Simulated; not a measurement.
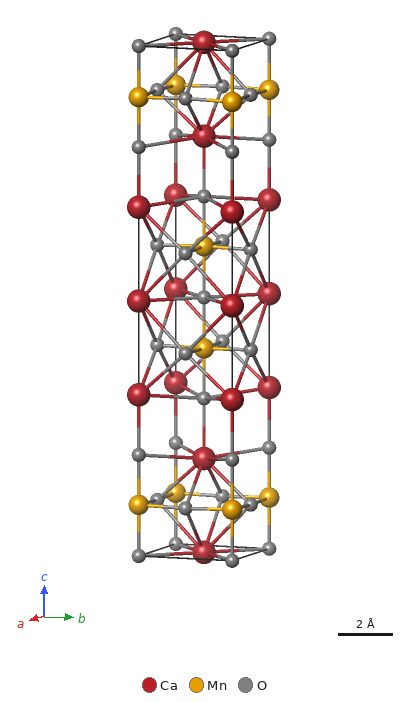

**Figure 1.** The input geometry (ball-and-stick view of the cell 2 times as large as that of the calculation, set on its symmetry axes, seen slightly off an axis).

Run report: Ca3Mn2O7, band-structure calculation (part 1 of 2)

Ca3Mn2O7 (I4/mmm, 12 atoms in the cell), computed with DFT PBE+U, scalar-relativistic, plane waves, PAW, Ueff = 3.9 eV on Mn d, spin-polarised.

The structure derives from an entry of the Crystallography Open Database.

Output:
```
Warning: checkpoint.read: spin seed differs: saved 8cd1477bc221…, current e7660cae4f8c…; the loaded state replaces the seed-built initial guess (but the starting_ns of a DFT+U solve that opens without the state's occupation matrices), so the run may converge into the producing seed's basin, or, where the symmetry group that follows from this deck's starting moments and starting_ns does not hold the saved magnetisation, lose that magnetisation at its first build. Where atoms have moved since the state was saved, this difference can also decide whether moments are moved with them. A self-consistent run of this deck without the state starts from its starting moments and, under a DFT+U term, its starting_ns
basis.fft_grid_basis auto: the FFT boxes are laid along the combinations [[1, -1, 0], [0, 1, 0], [1, 0, 1]] of the cell's own vectors, 5.343, 10.029 and 3.778 Å long. The dense box has 36×72×27 points. Along the cell's own vectors, as sized, it would have 72×72×72, 5.33 times as many. Of the 16 symmetry operations that the crystal satisfies within crystal.symmetry.tolerance (time reversal apart; of a slab, those that keep its plane) the dense box along the cell's own vectors carries 16, and the one as laid loses 14 of those. basis.fft_grid_basis: typed keeps the cell's own vectors: state it where this run's energies or levels are differenced outside the engine with another run's, or held beside a run that keeps those vectors. Those combinations have planes normal to reciprocal vector 3, as the cell's own vectors have. Each planar average written beside output.write_density, output.write_potential has a row for each plane of the box: 27. The volumetric files lie along those combinations, not along the cell's own vectors: a cube or XSF file states them, and fields.json those of NumPy files.
Ca: projections on atomic orbitals take those of the free atom [Ne] 3s2 3p6 4s2, of charge +0.00 (hamiltonian.pseudopotentials.projection_atoms); the dataset's partial waves leave at most 2.9e-7 of an orbital's norm unspanned inside its sphere
Mn: projections on atomic orbitals take those of the free atom [Ne] 3s2 3p6 3d5 4s2, of charge +0.00 (hamiltonian.pseudopotentials.projection_atoms); the dataset's partial waves leave at most 9.0e-7 of an orbital's norm unspanned inside its sphere
O: projections on atomic orbitals take those of the free atom [He] 2s2 2p4, of charge +0.00 (hamiltonian.pseudopotentials.projection_atoms); the dataset's partial waves leave at most 1.9e-8 of an orbital's norm unspanned inside its sphere
scf.n_extra_bands = 30 over 51 filled bands (N_el = 102.0): the run solves 81 bands
Engine: dft, x86_64-unknown-linux-gnu
Pseudopotentials: kind: paw
Pseudopotential: Ca, paw, valence charge 10, recommended cutoff 420 eV (normal), Ca.paw
Pseudopotential: Mn, paw, valence charge 15, recommended cutoff 420 eV (normal), Mn.paw
Pseudopotential: O, paw, valence charge 6, recommended cutoff 420 eV (normal), O.paw
Functional definition: PBE
  parameter kappa = 0.804
  parameter beta = 0.06672455060314922
  exchange = pbe_x(kappa = kappa, mu = beta*pi^2/3)
  correlation = pbe_c(beta = beta)
Crystal: 12 atoms, lattice volume = 137.954 Å³
Basis set: ecut = 420 eV, 2661 PW (Γ), FFT grids on a1−a2, a2, a1+a3, exchange–correlation on 72×144×54 points (8 copies of the dense FFT grid, shifted against one another)
Bands: 81, of which v1, the nominal top of the filled ones, is band 51 counted from 1 (50 counted from 0)
Symmetry: 16 space group operations
Space group: I4/mmm (ITA 139), of the structure as read, at distance tolerance 5.2e-5 Å
Magnetic group: BNS 139.531 (UNI 1191), of the structure as read, at distance tolerance 5.2e-5 Å
k-points: 244 of 2744
Non-local potential: Ca, projectors of the file, l = 0: 3, l = 1: 2, l = 2: 2
Non-local potential: Mn, projectors of the file, l = 0: 3, l = 1: 2, l = 2: 3, l = 3: 1
Non-local potential: O, projectors of the file, l = 0: 2, l = 1: 2, l = 2: 1
PAW form: soft (Blöchl's): semilocal exchange-correlation on the pseudo side does not see the compensation charge
PAW one-centre angular grid: Ca, 110 points (default); XC on 64 Gauss nodes
PAW one-centre angular grid: Mn, 590 points (default); XC on 64 Gauss nodes
PAW one-centre angular grid: O, 110 points (default); XC on 64 Gauss nodes
Initial density: read from a saved state, or passed on in memory by an earlier SCF of this step, an earlier step, the calling program or the single point that the run made first
Stability of the state it starts from, as read at its close in the collinear treatment: not read negative (Ritz values of 1 − χ₀K, real part plus size of imaginary part, from 1.0 to 1.3, by its mixing steps under the symmetry group of the SCF that read it); its run was given moments
Starting moments: Σ|m| = 5.8 μB on 2 of 12 sites; this step starts from the density that it was given
Initial wavefunctions: pseudopotential atomic-orbital guess
Functional: x = pbe(κ = 0.804, μ = 0.2195149727645171), c = pbe(β = 0.06672455060314922)
iter 1 solved again at ethr=1.31e-6 eV; its pass at ethr=3.10e-3 eV (dr2=1.34e-3 eV) is discarded
SCF iter   1: F=—  HF=-17226.142731 eV  |F-HF|=—  |Δ(HF+E_count)|=         —  Δρ=8.08e-7 (↑7.59e-7 ↓8.08e-7)  dr2=3.86e-9  dr2_m=1.04e-11  M=6.104 μB ∫|m|=6.911 μB  β_m=0.30  ethr=1.31e-6  ⟨swp⟩=4.9  Hψ=269827  notcnv=0  defer=8
eigensolver tolerance schedule: the retry pair's looser diagonalisation over-reported the residual by 347627.58 of it (diagonalisation noise at an unbounded share of the residual, at the tolerance the schedule requests for it); recorded, not acted on — ethr = c·dr2/N_el stays at c = 1.0e-1
preconditioner: auto → Kerker (q_TF=auto, 2.594 Å⁻¹)  [metal: Δε(μ)=0.010 eV  Ē_g=16.562 eV  σ=0.100 eV  W_gap=0.05  n_scr=42 (ndim 8)  ℏωp=28.3 eV  f_vac=0.019  D(μ)=1.22/eV (n_scr^D=2)]
spin=Collinear: Kerker preconditioning applied to the charge; magnetization (m = ρ↑ − ρ↓) channel mixes plain (no charge-response kernel on spin).
SCF iter   2: F=—  HF=-17226.142731 eV  |F-HF|=—  |Δ(HF+E_count)|=   8.38e-7  Δρ=6.37e-7 (↑6.37e-7 ↓4.70e-7)  dr2=1.49e-9  dr2_m=2.08e-11  M=6.104 μB ∫|m|=6.911 μB  β_m=0.25  ethr=3.78e-12  ⟨swp⟩=14.3  Hψ=280331  notcnv=0
SCF iter   3: F=-17226.142731 eV  HF=-17226.142731 eV  |F-HF|=2.04e-10  |Δ(HF+E_count)|=  1.93e-10  Δρ=2.44e-7 (↑2.44e-7 ↓2.12e-7)  dr2=2.54e-10  dr2_m=2.32e-12  M=6.104 μB ∫|m|=6.911 μB  ethr=1.46e-12  ⟨swp⟩=4.0  Hψ=149902  notcnv=0
SCF 1 converged in 3 iterations: F = -17226.142731 eV  dr2 = 2.54e-10
  greatest PAW one-centre occupation: 1.000 electrons in one spin orbital (limit 2), on the Mn atom at site 4 (counted from 0), in its partial waves of l = 0
WARN: this result may not be the lowest state: it starts from a saved state, and a run that led to that state saw a lower one. See that run's warnings
NSCF: frozen V_eff on 94 k-points
NSCF: frozen V_eff on 726 k-points
SCF converged after 3 iterations
Magnetization: 6.1040 μB (54.0520 up, 47.9480 down)
Absolute magnetization: 6.9574 μB (∫|ρ↑−ρ↓|, with the PAW one-centre terms)
Spin contamination: 0.2123 ħ² per cell (⟨S²⟩ above its minimum at these occupations)
Per-site moments (μB) at R_I (Å): [(0.0022405227487027187, 0.9404111201045631), (0.0022405227487027586, 0.9404111201045634), (0.010327763790380402, 1.101911674581213), (2.6347672465398992, 0.7793418762714924), (2.6347672465398997, 0.7793418762714924), (0.016275326189559344, 0.7992252336998725), (-0.0031676116369874765, 0.7793418762714924), (-0.0031676116369876903, 0.7793418762714924), (-0.0031676116369874175, 0.7793418762714924), (-0.003167611636987568, 0.7793418762714924), (-0.029440908088490363, 0.7807344910917312), (-0.029440908088490637, 0.7807344910917322)]
Free energy (F): -17226.142731 eV
Harris-Foulkes:  -17226.142731 eV  (|F-HF|=2.04e-10)
Internal energy: -17226.136653 eV  (E = F + TS)
E sigma→0 (E₀):  -17226.139692 eV
Entropy (-TS):   -0.006078 eV (-0.507 meV/atom)
Fermi energy:    9.300771 eV
--- Per-component energies (eV) ---
  E_band       = -914.786357
  E_kinetic    = 2663.009344
  E_local      = -9390.875818  (includes V_loc(G=0)·N_el)
  E_nonlocal   = 999.775448
  E_hartree    = 3655.754526
  E_xc         = -1160.588994
  E_vxc        = -1470.435654  (∫ρ·V_xc dr)
  E_hubbard    = 5.090137  (on-site DFT+U / exact-exchange correction)
  E_vhub       = -9.487433  (the Hubbard potential's part of the band-sum identity)
  E_paw        = -6269.892542  (= ΣΔE_a)
  E_vpaw       = -1018.297315  (= ΣTr[D̂ρ^β])
  E_aug_tail   = 0.017220  (compensation charges beyond the density's cutoff)
  E_ewald      = -7728.425973
  E_smearing   = -0.006078  (= −TS)
  E_closure    = 0.000000  (closes the sum)
  Σ components = -17226.142731   (vs F -17226.142731, Δ=0.00e0)
--- Forces (eV/Å), atoms counted from 1 ---
  atom   1  Ca    -0.00000000    -0.00000000     0.00003824
  atom   2  Ca    -0.00000000     0.00000000    -0.00003824
  atom   3  Ca     0.00000000     0.00000000     0.00000000
  atom   4  Mn    -0.00000000     0.00000000     0.00046782
  atom   5  Mn     0.00000000     0.00000000    -0.00046782
  atom   6  O     -0.00000000    -0.00000000     0.00000000
  atom   7  O     -0.00000000     0.00000000    -0.00026613
  atom   8  O      0.00000000    -0.00000000    -0.00026613
  atom   9  O      0.00000000     0.00000000     0.00026613
  atom  10  O      0.00000000     0.00000000     0.00026613
  atom  11  O     -0.00000000    -0.00000000    -0.00021961
  atom  12  O     -0.00000000    -0.00000000     0.00021961
  max |Σ_I F_I| component: 3.18e-19 eV/Å
--- Stress (GPa, compression-positive) ---
        0.001509       0.000000       0.000000
        0.000000       0.001509      -0.000000
        0.000000       0.000000       0.013562
  P = ⅓ Tr σ = 0.0055 GPa (0.055 kbar)
--- Band table (eV; the first three rows and the last of 488) ---
  k-point 0 ↑: bands = ["-72.4963", "-72.4962", "-41.2120", "-41.2120", "-41.2118", "-41.2118", "-41.1023", "-41.1005", "-29.4949", "-29.1724", "-29.1484", "-10.8807", "-10.5946", "-10.4414", "-10.4414", "-10.3023", "-10.2005", "-10.2005", "-10.1423", "-10.1423", "-8.7742", "-8.1722", "-7.5638", "-7.5436", "-7.0917", "-6.8038", "-6.7504", "4.0686", "4.0686", "4.2850", "4.3872", "4.3872", "4.5119", "4.5240", "5.2282", "5.2282", "5.3052", "5.3052", "5.4448", "5.8120", "6.6462", "7.2269", "7.5764", "7.8689", "7.8689", "8.0458", "8.0458", "8.5005", "8.5005", "8.6771", "8.7241", "8.7241", "8.7276", "8.7276", "8.9617", "8.9617", "9.8841", "11.1791", "14.0731", "14.3473", "14.7542", "14.8823", "15.8489", "15.9907", "16.0405", "16.0405", "16.0835", "16.1324", "16.2355", "16.5063", "16.9118", "16.9118", "17.3658", "17.3658", "17.9633", "18.5689", "21.8879", "22.3080", "23.7451", "23.7784", "24.0814"]
  k-point 1 ↑: bands = ["-72.4963", "-72.4962", "-41.2122", "-41.2122", "-41.2121", "-41.2121", "-41.1022", "-41.1005", "-29.4941", "-29.1709", "-29.1481", "-10.8674", "-10.5873", "-10.4572", "-10.4507", "-10.3283", "-10.2124", "-10.1832", "-10.1756", "-10.1525", "-8.6976", "-8.1449", "-7.5539", "-7.5397", "-7.0737", "-6.7893", "-6.7402", "3.9494", "3.9974", "4.2020", "4.3229", "4.3363", "4.3483", "4.3899", "5.1395", "5.2061", "5.2120", "5.3168", "5.4814", "5.9098", "6.7573", "7.3156", "7.6334", "7.7362", "7.8288", "7.8836", "7.9690", "8.2057", "8.3495", "8.3684", "8.5056", "8.6790", "8.8716", "8.9640", "9.3668", "9.4563", "10.0576", "11.3687", "14.2630", "14.4380", "14.8767", "15.0187", "15.8406", "16.1018", "16.1147", "16.1511", "16.1600", "16.1697", "16.3682", "16.5833", "16.8430", "16.8867", "17.3308", "17.3832", "18.1919", "18.6542", "21.9841", "22.3520", "23.4435", "23.7270", "24.0739"]
```

Cost: the run behind this (12 atoms in its input, 3 SCF iterations) took 6.2 min (wall time) on 2 threads of Intel Xeon 6975P-C (Granite Rapids). Command: `dft run input.yaml --threads 2 --pin off --max-ram 5120MiB --backend cpu --events-out ev --progress --plain --runs-dir out`. The host was shared, so the time is rough. The program was a development build.
